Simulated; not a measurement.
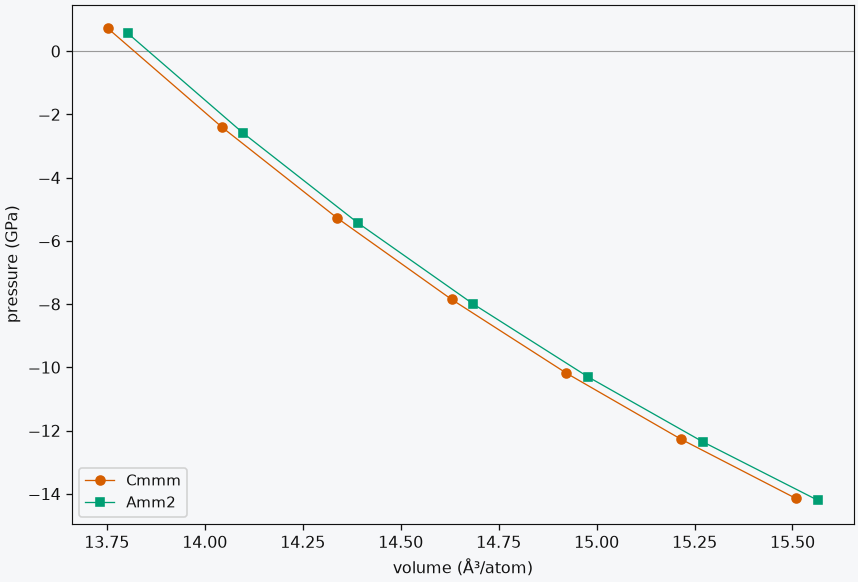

Calculation: plane-wave DFT, no spin polarisation; energies at scaled volumes of the given cell, shape and fractions fixed, counted from the fit's minimum, third-order Birch-Murnaghan fit. Level: LDA.

- occupations: Fermi–Dirac
- smearing width: 0.05 eV
- potentials: built-in PAW
- wave cutoff: 420 eV
- density cutoff: 1680 eV

**Figure.** Pressure against volume, with one curve for each structure, for TiSi.

Settings that differ: Cmmm: k mesh 10×10×7; Amm2: k mesh 7×10×10.

The fitted equilibrium volumes, smallest first, are Cmmm 13.819, Amm2 13.855 Å³/atom. The fitted bulk moduli, smallest first, are Cmmm 154.1, Amm2 154.8 GPa. For Cmmm, the pressure falls from 0.73 GPa at volume 13.75 Å³/atom to −14.14 GPa at 15.51 Å³/atom, and changes sign near 13.82 Å³/atom. For Amm2, the pressure falls from 0.57 GPa at volume 13.80 Å³/atom to −14.21 GPa at 15.57 Å³/atom, and changes sign near 13.86 Å³/atom.

Note: the fit and the printed pressures may not fully agree, or the minimum may lie near the end of the range (Amm2); the atomic fractions, and in a volume scan the shape, are frozen while scaling, which makes layered, chain and framework solids too stiff.

Run times: of two timed runs behind this (LDA equation of state; inputs of 2 atoms), the shorter needed 13 s of wall time and the longer 20 s, on 2 threads of Arm Neoverse V1. The hosts were shared, and the program was a development build.
